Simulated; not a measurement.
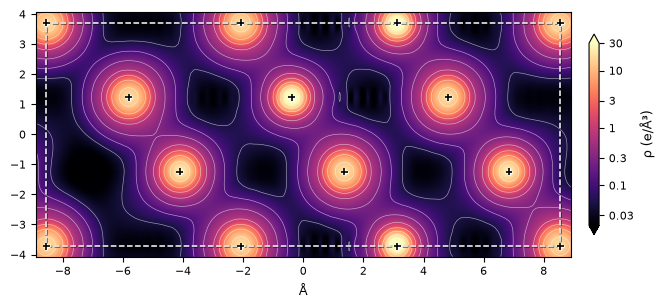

The valence charge density (pseudo) on a plane through atoms (crosses mark nuclei in the plane).

These are results of an electronic-structure code, Kohn-Sham DFT of a periodic cell, PBE, built-in PAW, not measurements.

Candidates:
A. EuCd, a = 3.92 Å, b = 3.92 Å, c = 3.92 Å, α = 90.00°, β = 90.00°, γ = 90.00°. Space group Pm-3m; a cell that goes back to a database of computed crystals (as listed there, or changed since), not necessarily the ambient phase; no Hubbard U on the f states and no spin–orbit coupling; spin-polarised.
B. GaP, a = 5.51 Å, b = 5.51 Å, c = 5.51 Å, α = 90.00°, β = 90.00°, γ = 90.00°. Space group F-43m.
C. Ge$_{2}$Sb$_{2}$Te$_{5}$, a = 4.29 Å, b = 4.29 Å, c = 17.10 Å, α = 90.00°, β = 90.00°, γ = 120.00°. Space group P-3m1; a cell that goes back to a database of computed crystals (as listed there, or changed since), not necessarily the ambient phase.

> Which system is this?

Candidate C: Ge$_{2}$Sb$_{2}$Te$_{5}$ on the (110) plane of the conventional cell, which holds Te, Sb and Ge. Ge–Te (3.00 Å): the density is about 0.26 e/Å³ at the midpoint. Sb–Te (3.01 Å): ρ at the midpoint is about 0.31 e/Å³.

Wall-clock times: PBE single point (2 runs, 2 to 9 atoms), 1.9 to 7.6 s each on 2 to 4 threads; PBE cell relaxation (2 atoms), 6.5 s on 2 threads. They ran on various Arm Neoverse and Intel Xeon processors. Each time covers all that its run computed. The hosts were shared, so the times are rough. The program was a development build.
